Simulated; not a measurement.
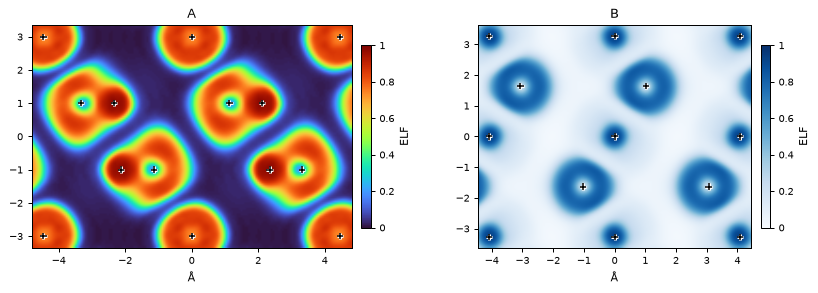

The electron localisation function of 2 systems, each on a plane through atoms (crosses mark nuclei in the plane).

Computed with DFT PBEsol, scalar-relativistic, plane waves, PAW.

System 1: CuO, the (011̄) plane of the conventional cell. Space group Cccm; computed without spin polarisation.

```yaml
crystal:
  lattice:
    - [0.00000, -4.08463, 0.00000]
    - [4.08870, 0.00000, 0.31923]
    - [-0.39731, 0.00000, 5.07650]
  atoms:
    - { symbol: Cu, position: [0.75000, 0.25000, 0.00000] }
    - { symbol: Cu, position: [0.25000, 0.75000, 0.00000] }
    - { symbol: Cu, position: [0.25000, 0.25000, 0.50000] }
    - { symbol: Cu, position: [0.75000, 0.75000, 0.50000] }
    - { symbol: O, position: [0.50004, 0.00000, 0.25000] }
    - { symbol: O, position: [0.00004, 0.50000, 0.25000] }
    - { symbol: O, position: [0.49996, 0.00000, 0.75000] }
    - { symbol: O, position: [0.99996, 0.50000, 0.75000] }
```

System 2: CaH₂O₂, the (110) plane of the conventional cell. Space group P-3m1; changed on purpose from its base cell (volume × 0.88, shape and atoms relaxed); computed pressure about 7 GPa in this cell.

```cif
data_structure
_symmetry_space_group_name_H-M 'P 1'
_symmetry_Int_Tables_number 1
_cell_length_a 3.4552
_cell_length_b 3.4552
_cell_length_c 4.4585
_cell_angle_alpha 90.000
_cell_angle_beta 90.000
_cell_angle_gamma 120.000
_cell_volume 46.10
loop_
_atom_site_label
_atom_site_type_symbol
_atom_site_fract_x
_atom_site_fract_y
_atom_site_fract_z
_atom_site_occupancy
Ca1 Ca 0.00000 0.00000 0.00000 1
H1 H 0.33333 0.66667 0.52602 1
H2 H 0.66667 0.33333 0.47398 1
O1 O 0.33333 0.66667 0.74472 1
O2 O 0.66667 0.33333 0.25528 1
```

Which map belongs to which system?

Answer. Panel A is system 2, CaH₂O₂: the plane holds Ca, H and O. O–H (0.98 Å): the ELF climbs to about 1 towards the hydrogen, as it does in any bond to H (an ordinary covalent bond to hydrogen). Panel B is system 1, CuO: the plane holds Cu and O. Cu–O (1.93 Å): the ELF peaks at about 0.85 in the valence shell of O, 0.6 Å from its nucleus, and is about 0.20 at the midpoint: no localised pair shows between them.

Wall time of the runs: PBEsol fixed-volume relaxation (5 atoms), 6 s on 2 threads of Intel Xeon 6975P-C (Granite Rapids); PBEsol cell relaxation (4 atoms), 3.5 min on 4 threads of Arm Neoverse V2. Launch command of the longer: `dft run input.yaml --threads 4 --pin off --max-ram 10240MiB --backend cpu --events-out ev --progress --plain --runs-dir out`. Each time covers all that its run computed. The hosts were shared, and the program was a development build.
